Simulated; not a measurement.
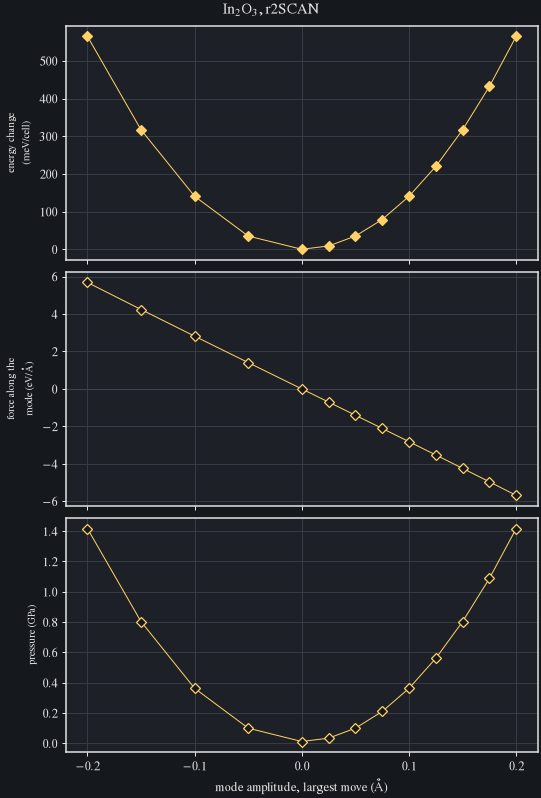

The figure shows the energy change, force along the mode and pressure against mode amplitude for In₂O₃, space group R-3c (No. 167).

Cell as given: a = 5.802 Å, b = 5.802 Å, c = 5.802 Å, α = 56.67°, β = 56.67°, γ = 56.67°; 10 atoms.

Calculation: a normal mode of the cell frozen into a crystal at growing amplitude, by plane-wave density functional theory with PAW datasets, free energies less that of the undisturbed cell, pressure positive in compression; scalar-relativistic. Level: r2SCAN, no spin polarisation.

| setting | value |
| --- | --- |
| wave cutoff | 500 eV |
| k mesh | 6×6×6 |
| occupations | Gaussian |
| smearing width | 0.05 eV |
| k shift | (0, 0, 0) (mesh steps) |
| start | relaxed |

The points at mode amplitude −0.15, −0.05, 0.1 and 0.2 follow from computed ones by symmetry.

Give the values behind the plot as a table.

```json
{"mode amplitude, largest move (Å)": "-0.200", "energy change (meV/cell)": "565.0", "force along the mode (eV/Å)": "5.7", "pressure (GPa)": "1.417"}
{"mode amplitude, largest move (Å)": "-0.150", "energy change (meV/cell)": "317.0", "force along the mode (eV/Å)": "4.2", "pressure (GPa)": "0.803"}
{"mode amplitude, largest move (Å)": "-0.100", "energy change (meV/cell)": "140.6", "force along the mode (eV/Å)": "2.8", "pressure (GPa)": "0.363"}
{"mode amplitude, largest move (Å)": "-0.050", "energy change (meV/cell)": "35.1", "force along the mode (eV/Å)": "1.4", "pressure (GPa)": "0.100"}
{"mode amplitude, largest move (Å)": "0.000", "energy change (meV/cell)": "0.0", "force along the mode (eV/Å)": "0.0", "pressure (GPa)": "0.012"}
{"mode amplitude, largest move (Å)": "0.025", "energy change (meV/cell)": "8.8", "force along the mode (eV/Å)": "-0.7", "pressure (GPa)": "0.034"}
{"mode amplitude, largest move (Å)": "0.050", "energy change (meV/cell)": "35.1", "force along the mode (eV/Å)": "-1.4", "pressure (GPa)": "0.100"}
{"mode amplitude, largest move (Å)": "0.075", "energy change (meV/cell)": "79.0", "force along the mode (eV/Å)": "-2.1", "pressure (GPa)": "0.210"}
{"mode amplitude, largest move (Å)": "0.100", "energy change (meV/cell)": "140.6", "force along the mode (eV/Å)": "-2.8", "pressure (GPa)": "0.363"}
{"mode amplitude, largest move (Å)": "0.125", "energy change (meV/cell)": "219.9", "force along the mode (eV/Å)": "-3.5", "pressure (GPa)": "0.561"}
{"mode amplitude, largest move (Å)": "0.150", "energy change (meV/cell)": "317.0", "force along the mode (eV/Å)": "-4.2", "pressure (GPa)": "0.803"}
{"mode amplitude, largest move (Å)": "0.175", "energy change (meV/cell)": "432.0", "force along the mode (eV/Å)": "-5.0", "pressure (GPa)": "1.088"}
{"mode amplitude, largest move (Å)": "0.200", "energy change (meV/cell)": "565.0", "force along the mode (eV/Å)": "-5.7", "pressure (GPa)": "1.417"}
```

Time and hardware: 9 of the runs behind this (r2SCAN single point; inputs of 10 atoms) took 5 to 12 s of wall time each (median 5.4 s), on 2 threads of AMD EPYC 9R45 (Zen 5) or Intel Xeon Platinum 8488C (Sapphire Rapids). Launch command: `dft run input.yaml --threads 2 --pin off --max-ram 5120MiB --backend cpu --events-out ev --progress --plain --runs-dir out`. The hosts were shared, and the program was a development build.
